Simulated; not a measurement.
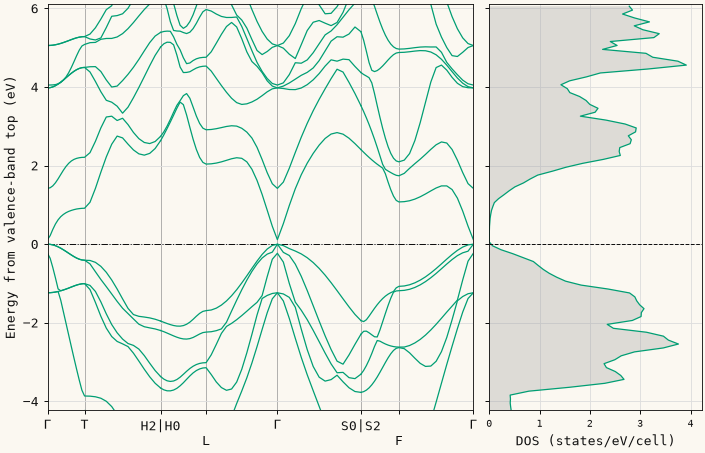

Band structure and density of states. Energies are counted from the top of the valence band.

Question: Which of these calculations gave it?
A. AlNi2, space group P-3m1, 6 atoms in the cell; r2SCAN, no spin polarisation
B. InGaAs2, space group R3m, 4 atoms in the cell; r2SCAN
C. Ba2CuTeO6, space group I4/m (No. 87), 10 atoms in the cell; PBEsol

Answer: B. A semiconductor. The gap along this path is 0.12 eV and direct: both edges lie at Γ. Two bands meet at the valence-band top at Γ: it is doubly degenerate (spin aside). The top valence band spans 2.1 eV and the lowest conduction band 3.5 eV. A rhombohedral lattice: the path Γ–T–H2|H0–L–Γ–S0|S2–F–Γ runs through the special points of its Brillouin zone.

Computed with an electronic-structure code: DFT r2SCAN, scalar-relativistic, plane waves, PAW, no spin polarisation, 12×12×12 k mesh, 500 eV cutoff, Gaussian smearing of 0.01 eV.

Timing: of two of the runs behind this (inputs of 4 to 10 atoms), the shorter took 3.3 min of wall time and the longer 4.5 min, on 1 to 2 threads of Intel Xeon 6975P-C (Granite Rapids). The hosts were shared, so the times are rough. The program was a development build.
